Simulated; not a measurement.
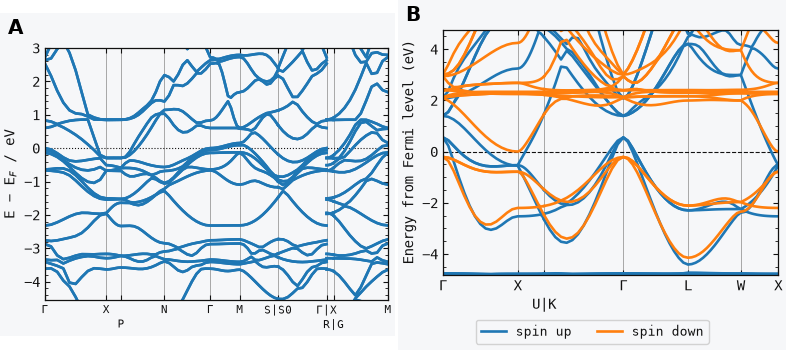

Two computed band structures (energies from the Fermi level, put mid-gap where there is a gap).

**Match each plot to its system.**
1. SrFe₂As₂, space group I4/mmm, 5 atoms in the cell, SrFe2As2 type; PBE+SOC, the program
2. GdP, space group Fm-3m, 2 atoms in the cell, rocksalt type; r2SCAN, the program

A is 1 (SrFe₂As₂: metal, path Γ–X–P–N–Γ–M–S|S0–Γ|X–R|G–M); B is 2 (GdP: half-metal, path Γ–X–U|K–Γ–L–W–X).

Of two timed runs behind this, the shorter took 29 s of wall time and the longer 5.6 min, on 2 to 4 threads of Arm Neoverse V2 or Intel Xeon Platinum 8488C (Sapphire Rapids). Shared hosts; development build.
